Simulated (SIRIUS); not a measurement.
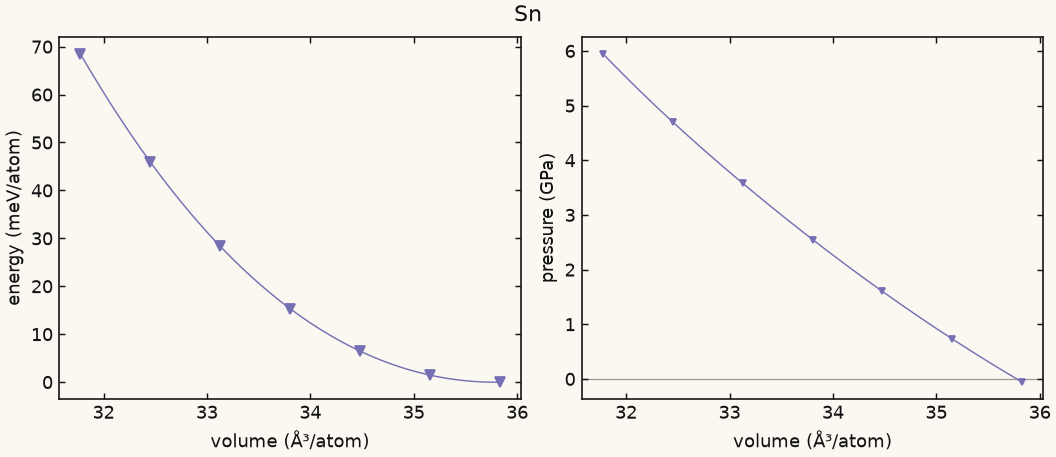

The figure shows the energy and pressure against volume for Sn, space group Fd-3m (No. 227).

Cell as given: a = 4.573 Å, b = 4.573 Å, c = 4.573 Å, α = 60.00°, β = 60.00°, γ = 60.00°; 2 atoms.

How it was computed, with SIRIUS 7.10.0: plane-wave DFT, no spin polarisation; energies at scaled volumes of the given cell, shape and fractions fixed, counted from the fit's minimum, third-order Birch-Murnaghan fit. Level: LDA.

| setting | value |
| --- | --- |
| k mesh | 3×3×3 |
| occupations | Fermi–Dirac |
| smearing width | 0.05 eV |
| potentials | dojo sr pbe 0.4.1 standard |
| wave cutoff | 983 eV |
| density cutoff | 3932 eV |

Q: How stiff is the solid, and where is its volume at rest?

A: A third-order Birch–Murnaghan fit gives V0 = 35.80 Å³/atom, B0 = 40.8 GPa and B′ = 3.5.

Q: How does the pressure vary with volume?

A: It falls from 5.95 GPa at volume 31.77 Å³/atom to −0.06 GPa at 35.83 Å³/atom.

Keep in mind: coarse k mesh; the fit and the printed pressures may not fully agree, or the minimum may lie near the end of the range.

The computed values:

```json
{"volume (Å³/atom)": "31.77", "energy (meV/atom)": "68.49", "pressure (GPa)": "5.95"}
{"volume (Å³/atom)": "32.45", "energy (meV/atom)": "45.95", "pressure (GPa)": "4.70"}
{"volume (Å³/atom)": "33.13", "energy (meV/atom)": "28.39", "pressure (GPa)": "3.58"}
{"volume (Å³/atom)": "33.80", "energy (meV/atom)": "15.34", "pressure (GPa)": "2.55"}
{"volume (Å³/atom)": "34.48", "energy (meV/atom)": "6.50", "pressure (GPa)": "1.60"}
{"volume (Å³/atom)": "35.16", "energy (meV/atom)": "1.50", "pressure (GPa)": "0.73"}
{"volume (Å³/atom)": "35.83", "energy (meV/atom)": "0.00", "pressure (GPa)": "-0.06"}
```

Time and hardware: the SIRIUS run behind this (2 atoms in its input) took 61 s (wall time) on one thread of Arm Neoverse V2. The host was shared, so the time is rough.
